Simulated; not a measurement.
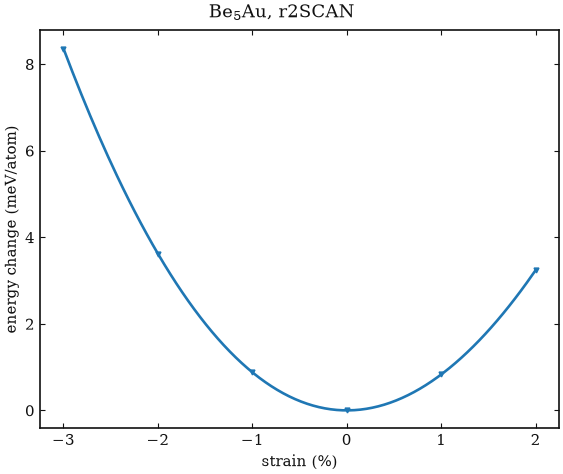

**Figure.** Energy change against strain for Be₅Au, space group F-43m (No. 216).

The energy rises on both sides of the starting structure, which is therefore the lowest of these points. The energy change is 8.36 meV/atom at strain −3 % and 3.24 meV/atom at 2 %; the lowest computed point is at strain 0 % (0.00 meV/atom), and no other minimum shows among the points. The solid is metallic at every point.

Method: energy, stress and cell of a relaxed crystal along a series of strains, atoms and what the cell freedom names relaxed within the symmetry; plane waves with PAW datasets, Γ-centred k mesh; energies extrapolated to zero smearing. Level: r2SCAN, no spin polarisation.

```
       setting                              value
   wave cutoff                             500 eV
        k mesh                           10×10×10
   occupations                           Gaussian
smearing width                             0.1 eV
   strain kind                   uniaxial along c
  cell freedom  lengths a and b free, angles held
```

Cell as given: a = 4.312 Å, b = 4.312 Å, c = 4.312 Å, α = 60.00°, β = 60.00°, γ = 60.00°; 6 atoms.

Wall-clock times with 6 atoms in the input: r2SCAN single point, 23 s; r2SCAN cell relaxation (5 runs), 9.1 to 9.9 min each. They ran on one thread of Arm Neoverse N1. Each time covers all that its run computed. The hosts were shared with other jobs. The program was a development build.
